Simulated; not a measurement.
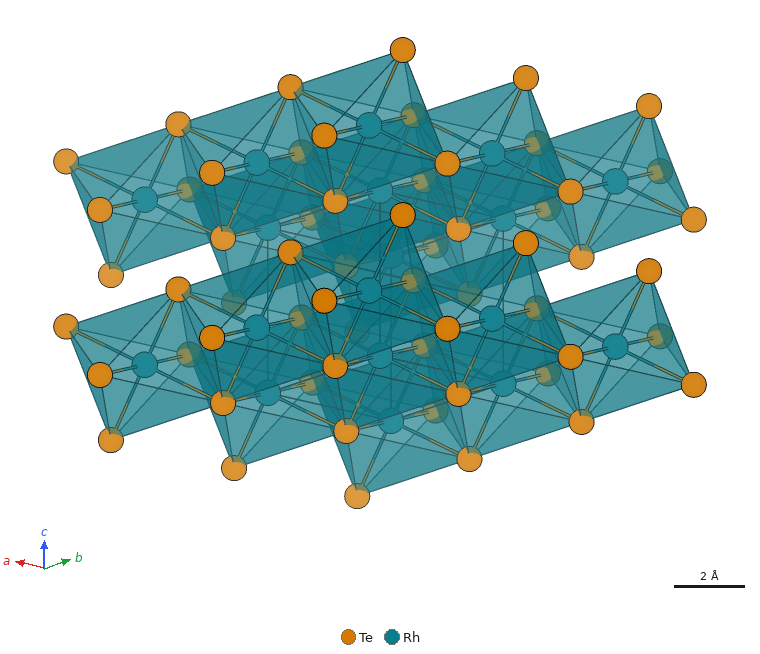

Figure 1. The input geometry (polyhedral view of the cell of the calculation, repeated 2 × 2 × 1, seen at an oblique angle; polyhedra are completed across the faces of the cell). An atom can appear more than once, as a periodic image.

Single-point calculation, with input and output: RhTe$_{2}$

System: RhTe$_{2}$ (P-3m1, 3 atoms in the cell).
Method: DFT PBE, scalar-relativistic, plane waves, PAW, spin-polarised.

The structure derives from an entry of the Crystallography Open Database. Figures and captions count atoms from 1; the log counts them from 0 in places.

Input file:
```yaml
crystal:
  lattice:
    - [3.9199997361, 0.0, 0.0]
    - [-1.959999868, 3.3948193543, 0.0]
    - [0.0, 0.0, 5.4099993866]
  atoms:
    - { symbol: Te, position: [0.3333333333, 0.6666666667, 0.25] }
    - { symbol: Te, position: [0.6666666667, 0.3333333333, 0.75] }
    - { symbol: Rh, position: [0.0, 0.0, 0.0], spin: 1.0 }
basis:
  ecutwfc: 420
  ecutrho_ratio: 4
kpoints:
  mp_grid: { grid: [10, 10, 6] }
hamiltonian:
  xc: pbe
scf:
  occupations: { method: gaussian, width: 0.05 }
output:
  forces: true
  stress: true
  eigenvalues: true
  populations: true
magnetization:
  spin_polarized: true
```

Hardware: 4 threads of Arm Neoverse V2, 24 GiB of memory available, shared host.

Launched with:
```bash
dft run input.yaml --threads 4 --pin off --max-ram 9216MiB --backend cpu --events-out ev --progress --plain --runs-dir out
```

Output:
```
Engine: dft, aarch64-unknown-linux-gnu
Pseudopotentials: kind: paw
Pseudopotential: Te, paw, valence charge 16, recommended cutoff 420 eV (normal), Te.paw
Pseudopotential: Rh, paw, valence charge 17, recommended cutoff 420 eV (normal), Rh.paw
Functional definition: PBE
  parameter kappa = 0.804
  parameter beta = 0.06672455060314922
  exchange = pbe_x(kappa = kappa, mu = beta*pi^2/3)
  correlation = pbe_c(beta = beta)
Crystal: 3 atoms, lattice volume = 71.995 Å³
Basis set: ecut = 420 eV, 1399 PW (Γ), exchange–correlation on 54×54×80 points (8 copies of the dense FFT grid, shifted against one another)
Bands: 30, of which v1, the nominal top of the filled ones, is band 25 counted from 1 (24 counted from 0)
Symmetry: 12 space group operations
Space group: P-3m1 (ITA 164), of the structure as read, at distance tolerance 4.2e-5 Å
Magnetic group: BNS 164.85 (UNI 1315), of the structure as read, at distance tolerance 4.2e-5 Å
k-points: 72 of 600
Non-local potential: Te, projectors of the file, l = 0: 2, l = 1: 2, l = 2: 2, l = 3: 2
Non-local potential: Rh, projectors of the file, l = 0: 3, l = 1: 2, l = 2: 2, l = 3: 1
PAW form: soft (Blöchl's): semilocal exchange-correlation on the pseudo side does not see the compensation charge
PAW one-centre angular grid: Te, 590 points (default); XC on 64 Gauss nodes
PAW one-centre angular grid: Rh, 590 points (default); XC on 64 Gauss nodes
Initial density: superposition of atomic densities (chi_scale 0.1, normalization cell)
Starting moments: Σ|m| = 1 μB on 1 of 3 sites
Initial wavefunctions: pseudopotential atomic-orbital guess
Functional: x = pbe(κ = 0.804, μ = 0.2195149727645171), c = pbe(β = 0.06672455060314922)
iter 1 solved again at ethr=1.94e-3 eV; its pass at ethr=3.10e-3 eV (dr2=9.52e-1 eV) is discarded
SCF iter   1: F=—  HF=-20364.335429 eV  |F-HF|=—  |Δ(HF+E_count)|=         —  Δρ=4.04e-2 (↑4.04e-2 ↓2.56e-2)  dr2=9.61e-1  dr2_m=3.35e-1  M=0.095 μB ∫|m|=0.113 μB  β_m=0.30  ethr=1.94e-3  ⟨swp⟩=1.0  Hψ=24209  notcnv=0
Mixer restart at iter 1: flushing history
preconditioner: auto → Kerker (q_TF=auto, 2.559 Å⁻¹)  [metal: Δε(μ)=0.013 eV  Ē_g=8.789 eV  σ=0.050 eV  W_gap=0.15  n_scr=22 (ndim 8)  ℏωp=20.1 eV  f_vac=0.005  D(μ)=2.30/eV (n_scr^D=22)]
spin=Collinear: Kerker preconditioning applied to the charge; magnetization (m = ρ↑ − ρ↓) channel mixes plain (no charge-response kernel on spin).
SCF iter   2: F=—  HF=-20364.051439 eV  |F-HF|=—  |Δ(HF+E_count)|=   2.84e-1  Δρ=2.65e-2 (↑2.65e-2 ↓2.05e-2)  dr2=4.85e-1  dr2_m=1.76e-1  M=0.078 μB ∫|m|=0.089 μB  β_m=0.59  ethr=1.94e-3  ⟨swp⟩=2.0  Hψ=4889  notcnv=0
SCF iter   3: F=—  HF=-20363.945401 eV  |F-HF|=—  |Δ(HF+E_count)|=   1.06e-1  Δρ=6.91e-3 (↑4.94e-3 ↓6.91e-3)  dr2=1.54e-1  dr2_m=8.80e-3  M=0.019 μB ∫|m|=0.023 μB  β_m=0.79  ethr=9.89e-4  ⟨swp⟩=2.5  Hψ=6543  notcnv=0  defer=28
SCF iter   4: F=—  HF=-20363.909525 eV  |F-HF|=—  |Δ(HF+E_count)|=   3.59e-2  Δρ=1.99e-3 (↑1.57e-3 ↓1.99e-3)  dr2=1.27e-2  dr2_m=8.69e-5  M=-0.002 μB ∫|m|=0.003 μB  β_m=0.90  ethr=3.15e-4  ⟨swp⟩=3.0  Hψ=6431  notcnv=0  defer=120
SCF iter   5: F=—  HF=-20363.916956 eV  |F-HF|=—  |Δ(HF+E_count)|=   7.43e-3  Δρ=5.41e-4 (↑4.95e-4 ↓5.41e-4)  dr2=1.32e-3  dr2_m=2.79e-6  M=0.000 μB ∫|m|=0.001 μB  β_m=0.95  ethr=2.59e-5  ⟨swp⟩=2.0  Hψ=8767  notcnv=0  defer=128
SCF iter   6: F=—  HF=-20363.917189 eV  |F-HF|=—  |Δ(HF+E_count)|=   2.33e-4  Δρ=1.75e-4 (↑1.71e-4 ↓1.75e-4)  dr2=1.75e-4  dr2_m=9.33e-9  M=0.000 μB ∫|m|=0.000 μB  β_m=0.97  ethr=2.69e-6  ⟨swp⟩=2.0  Hψ=5812  notcnv=0  defer=170
SCF iter   7: F=—  HF=-20363.917209 eV  |F-HF|=—  |Δ(HF+E_count)|=   2.02e-5  Δρ=1.01e-4 (↑1.01e-4 ↓1.01e-4)  dr2=6.60e-5  dr2_m=5.92e-9  M=0.000 μB ∫|m|=0.000 μB  β_m=0.96  ethr=3.57e-7  ⟨swp⟩=2.0  Hψ=7252  notcnv=0  defer=182
SCF iter   8: F=—  HF=-20363.917221 eV  |F-HF|=—  |Δ(HF+E_count)|=   1.16e-5  Δρ=6.03e-5 (↑5.63e-5 ↓6.03e-5)  dr2=1.96e-5  dr2_m=5.40e-9  M=0.000 μB ∫|m|=0.000 μB  β_m=0.98  ethr=1.35e-7  ⟨swp⟩=2.2  Hψ=5773  notcnv=0  defer=184
SCF iter   9: F=—  HF=-20363.917224 eV  |F-HF|=—  |Δ(HF+E_count)|=   3.12e-6  Δρ=2.09e-5 (↑1.94e-5 ↓2.09e-5)  dr2=2.13e-6  dr2_m=7.38e-10  M=-0.000 μB ∫|m|=0.000 μB  β_m=0.99  ethr=4.00e-8  ⟨swp⟩=2.0  Hψ=5551  notcnv=0  defer=183
SCF iter  10: F=—  HF=-20363.917224 eV  |F-HF|=—  |Δ(HF+E_count)|=   5.81e-7  Δρ=5.23e-6 (↑5.23e-6 ↓4.66e-6)  dr2=1.28e-7  dr2_m=1.22e-10  M=-0.000 μB ∫|m|=0.000 μB  β_m=0.99  ethr=4.34e-9  ⟨swp⟩=2.0  Hψ=5273  notcnv=0  defer=183
SCF iter  11: F=—  HF=-20363.917224 eV  |F-HF|=—  |Δ(HF+E_count)|=   4.66e-8  Δρ=1.07e-6 (↑1.07e-6 ↓1.04e-6)  dr2=3.69e-9  dr2_m=1.52e-12  M=-0.000 μB ∫|m|=0.000 μB  β_m=0.97  ethr=2.61e-10  ⟨swp⟩=2.0  Hψ=5786  notcnv=0  defer=183
SCF iter  12: F=-20363.917224 eV  HF=-20363.917224 eV  |F-HF|=2.32e-9  |Δ(HF+E_count)|=   1.05e-9  Δρ=7.65e-7 (↑7.41e-7 ↓7.65e-7)  dr2=2.99e-9  dr2_m=3.57e-13  M=0.000 μB ∫|m|=0.000 μB  ethr=7.53e-12  ⟨swp⟩=7.4  Hψ=17126  notcnv=0
SCF 1 converged in 12 iterations: F = -20363.917224 eV  dr2 = 2.99e-9
  greatest PAW one-centre occupation: 1.000 electrons in one spin orbital (limit 2), on the Rh atom at site 2 (counted from 0), in its partial waves of l = 0
```

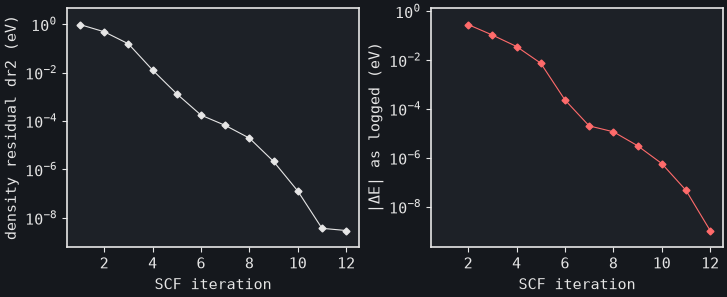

Figure 2. Convergence of the self-consistent field: density residual dr2 and size of the energy change against the SCF iteration. The residual falls at every step.

```
WARN: the starting moments were not kept: the SCF closed with an absolute magnetisation of 5.8e-7 μB, where they sum to 1 μB in size (1 site). That is at most 0.1 of that sum. Measured as dr2_m measures the in/out step, that magnetisation stands 4.9e-14 eV from none, at or under the dr2_threshold of 1.0e-7 eV: it is no larger than a step whose dr2_m would equal this threshold. The system may hold no moment; this SCF shows only that its start led to no more than that. To try another start: raise the starting moments (crystal.atoms[].spin, magnetization.per_species, magnetization.initial_magnetization, or on a non-collinear deck that types none of these the spinor_matrix: blocks that start its atoms; where the total moment is fixed, keep their sum and leave initial_magnetization as it is; typed ones take the place of any that the run laid by itself, positive ones on a crystal's lanthanoids without a Hubbard term where scf.initial_density.shell_occupations: [] is typed) or, if the notice of its spin-set hold's release reads "site moments contracting" or "site moments show no strong build", lengthen the hold (scf.mixing.spin_hold: { on: { confirm: 4 } }). Each may lead to a state that holds a moment. A second SCF, from the converged charge density, with the starting moments and any scf.initial_density.shell_occupations laid on it anew, would have followed, and was not run: the deck does not ask for one (magnetization.retry_lost_moments is false, the default). To let it run, set magnetization.retry_lost_moments: true and run the deck again, where that key's refused combinations let it; where memory then withholds it, that run's warning says so.
SCF converged after 12 iterations
Magnetization: 0.0000 μB (24.5000 up, 24.5000 down)
Absolute magnetization: 0.0000 μB (∫|ρ↑−ρ↓|, with the PAW one-centre terms)
Spin contamination: 0.0000 ħ² per cell (⟨S²⟩ above its minimum at these occupations)
Per-site moments (μB) at R_I (Å): [(6.526082688824549e-8, 1.0875762942703668), (6.526082674701476e-8, 1.0875762942703668), (1.614391080290069e-7, 1.0875762942703668)]
Free energy (F): -20363.917224 eV
Harris-Foulkes:  -20363.917224 eV  (|F-HF|=2.32e-9)
Internal energy: -20363.914111 eV  (E = F + TS)
E sigma→0 (E₀):  -20363.915667 eV
Entropy (-TS):   -0.003114 eV (-1.038 meV/atom)
Fermi energy:    12.781953 eV
--- Per-component energies (eV) ---
  E_band       = -640.246976
  E_kinetic    = 939.065578
  E_local      = -4698.264505  (includes V_loc(G=0)·N_el)
  E_nonlocal   = -264.318266
  E_hartree    = 2453.018568
  E_xc         = -471.812227
  E_vxc        = -488.746801  (∫ρ·V_xc dr)
  E_paw        = -12913.545920  (= ΣΔE_a)
  E_vpaw       = -1034.018219  (= ΣTr[D̂ρ^β])
  E_aug_tail   = 0.000524  (compensation charges beyond the density's cutoff)
  E_ewald      = -5408.057862
  E_smearing   = -0.003114  (= −TS)
  E_closure    = -0.000000  (closes the sum)
  Σ components = -20363.917224   (vs F -20363.917224, Δ=0.00e0)
--- Forces (eV/Å), atoms counted from 1 ---
  atom   1  Te     0.00000000     0.00000000     0.37828644
  atom   2  Te    -0.00000000    -0.00000000    -0.37828644
  atom   3  Rh     0.00000000    -0.00000000     0.00000000
  max |Σ_I F_I| component: 1.16e-18 eV/Å
--- Stress (GPa, compression-positive) ---
        3.955079      -0.000000       0.000000
       -0.000000       3.955079       0.000000
       -0.000000       0.000000       3.011475
  P = ⅓ Tr σ = 3.6405 GPa (36.405 kbar)
--- Band table (eV; the first three rows and the last of 144) ---
  k-point 0 ↑: bands = ["-65.4058", "-33.3625", "-33.3625", "-33.3145", "-24.2458", "-24.2458", "-24.2350", "-24.2345", "-24.2233", "-24.2233", "-24.2188", "-24.2188", "-24.2148", "-24.2148", "-0.4647", "2.5313", "6.9219", "8.4609", "8.4609", "10.6063", "10.6063", "11.6500", "13.2956", "13.2956", "14.8253", "15.0261", "15.0261", "16.7193", "19.2873", "19.9335"]
  k-point 1 ↑: bands = ["-65.4058", "-33.3625", "-33.3625", "-33.3146", "-24.2444", "-24.2444", "-24.2352", "-24.2344", "-24.2252", "-24.2252", "-24.2192", "-24.2192", "-24.2139", "-24.2139", "-0.3487", "2.1833", "7.4159", "8.4815", "8.4815", "10.5993", "10.5993", "11.6105", "13.1208", "13.1208", "14.2803", "15.2728", "15.2728", "16.8904", "19.6801", "19.8199"]
  k-point 2 ↑: bands = ["-65.4058", "-33.3625", "-33.3625", "-33.3146", "-24.2406", "-24.2406", "-24.2353", "-24.2342", "-24.2296", "-24.2296", "-24.2200", "-24.2200", "-24.2125", "-24.2125", "-0.0229", "1.4860", "8.4891", "8.5239", "8.5239", "10.5867", "10.5867", "11.4015", "12.8387", "12.8387", "13.2923", "15.7332", "15.7332", "17.4186", "19.5434", "19.5434"]
  k-point 71 ↓: bands = ["-65.4054", "-33.3681", "-33.3669", "-33.3143", "-24.2417", "-24.2403", "-24.2365", "-24.2346", "-24.2266", "-24.2257", "-24.2157", "-24.2147", "-24.2145", "-24.2117", "1.7476", "1.7880", "7.5714", "7.5867", "8.6645", "9.3841", "10.0364", "10.2772", "10.9044", "11.4911", "11.6568", "15.6221", "15.8497", "19.7855", "20.0139", "20.7205"]
--- Löwdin populations: 3 sites ---
  site symbol       q [e]    m [muB]
     0     Te     15.8763     0.0000
     1     Te     15.8763     0.0000
     2     Rh     17.0343     0.0000
  spilling = 0.004347 (of n_electrons = 49.000000)
```

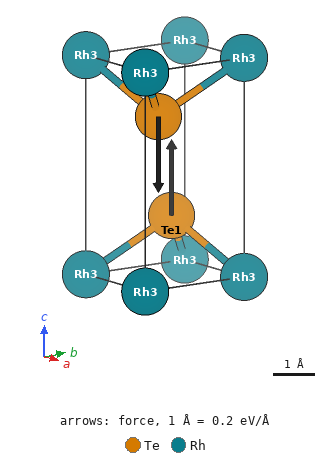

Figure 3. Forces on the atoms as black arrows (ball-and-stick view of the cell of the calculation, seen slightly off an axis; atoms are numbered from 1 in the order of the input). The largest act on Te1, Te2 (0.38 eV/Å). The geometry is not a stationary point of this energy.

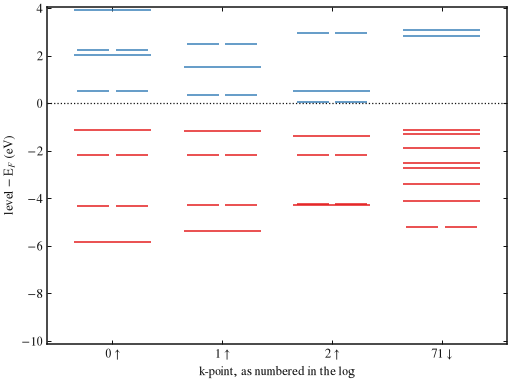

Figure 4. Kohn–Sham levels near the Fermi level (dotted) at the few k-points that the log prints; levels within 0.02 eV of each other stand side by side. The system is metallic on the full mesh.

Key numbers:

```csv
quantity,value
outcome,converged
space group (tolerance 0.01 Å),P-3m1 (164)
electrons treated,49
free energy,−20363.9172 eV
Fermi energy,12.782 eV
gap on the k-point mesh,none (metallic)
net moment of the cell,0.00 μB
integrated absolute moment,0.00 μB
pressure,3.64 GPa
largest force (length of the vector),0.378 eV/Å
wall time,6 s (CPU time 23 s)
peak memory,0.53 GiB
```

Notes:

The program warns: some starting moments were not kept.
